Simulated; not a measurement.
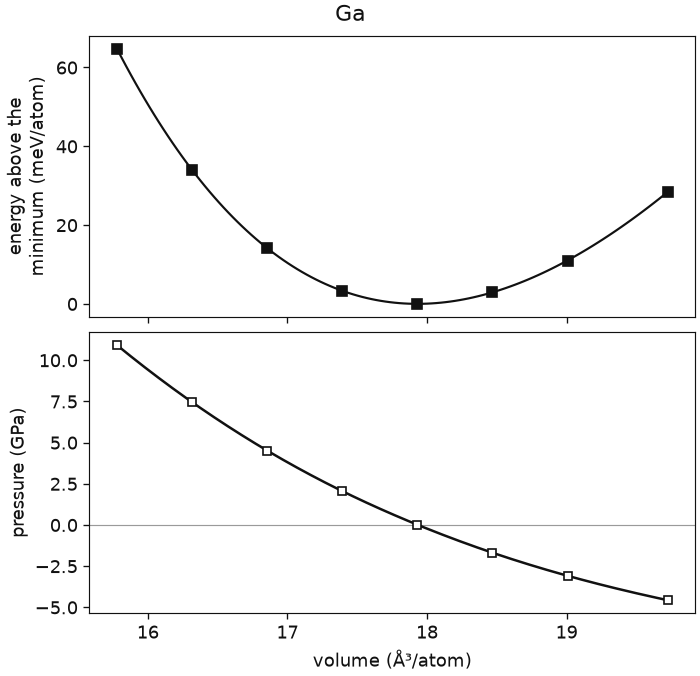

The plot gives the computed energy above the minimum and pressure against volume for Ga, space group Cmcm (No. 63).

Structure:
```xyz
2
Lattice="1.3690 -3.9526 0.0000 1.3690 3.9526 0.0000 0.0000 0.0000 3.3138" Properties=species:S:1:pos:R:3 pbc="T T T"
Ga    1.3690   -2.8943    0.8284
Ga    1.3690    2.8943    2.4853
```

How it was computed, with an electronic-structure code: third-order Birch-Murnaghan fit to density functional energies at scaled volumes of the given relaxed cell, shape and atoms relaxed at each volume (as far as symmetry leaves them free); energies count from the fitted minimum; plane waves with PAW datasets, Γ-centred k mesh. Level: PBEsol, no spin polarisation.

```tsv
setting	value
wave cutoff	420 eV
k mesh	16×16×14
occupations	Gaussian
smearing width	0.1 eV
```

How stiff is the solid, and where is its volume at rest?

A third-order Birch–Murnaghan fit gives V0 = 17.93 Å³/atom, B0 = 61.7 GPa and B′ = 5.2.

Read off the course of the pressure.

It falls from 10.91 GPa at volume 15.779 Å³/atom to −4.57 GPa at 19.724 Å³/atom, and changes sign near 17.93 Å³/atom.

Is there a gap?

No, the levels on the k mesh show a metal at every point.

Wall-clock times with 2 atoms in the input, where recorded: PBEsol fixed-volume relaxation (7 runs), 47 to 82 s each; PBEsol cell relaxation, 3.5 min. They ran on one thread of Arm Neoverse V1. Each time covers all that its run computed. The hosts were shared, and the program was a development build.
